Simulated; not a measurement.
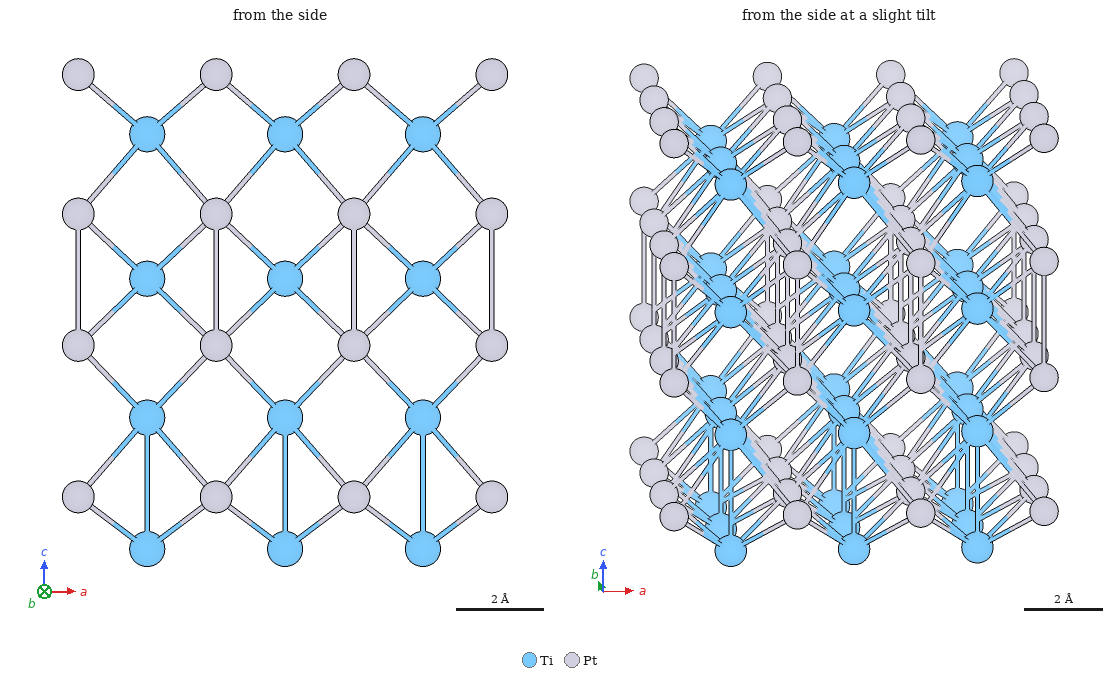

A ball-and-stick picture of a periodic slab, seen from the side and from the side at a slight tilt. The surface normal points up in side views; the vacuum is left out. 3×3 cells are drawn in the plane, with atoms at the edges repeated.

The cell holds 4 Ti, 4 Pt. The slab was cut from bulk TiPt (Pm-3m).

### Give the termination of both faces.

The top face ends in Pt, the bottom face in Ti. The faces differ, so the slab can carry a dipole.

### How thick is it?

About 11 Å from the lowest to the highest atom.

### Name the atomic layers in order from the top face down.

Eight planes: Pt / Ti / Pt / Ti / Pt / Ti / Pt / Ti.

### Index the surface.

(1 0 0).

Theory: DFT PBE, scalar-relativistic, plane waves, PAW. Numerical settings: wavefunction cutoff 420 eV, an 11×11×1 mesh of k-points, Gaussian smearing of 0.1 eV, no spin polarisation.

### What work functions does the calculation give?

4.95 eV at the top and 4.00 eV at the bottom.

The cell started as a structure as deposited in the Crystallography Open Database, from which, or from its relaxed cell, a slab was cut. The atoms were relaxed in a fixed cell with the program, DFT PBE, scalar-relativistic, plane waves, PAW.

The PBE relaxation behind this (8 atoms in its input) took 10 min of wall time on one thread (processor not recorded). The program was a development build.
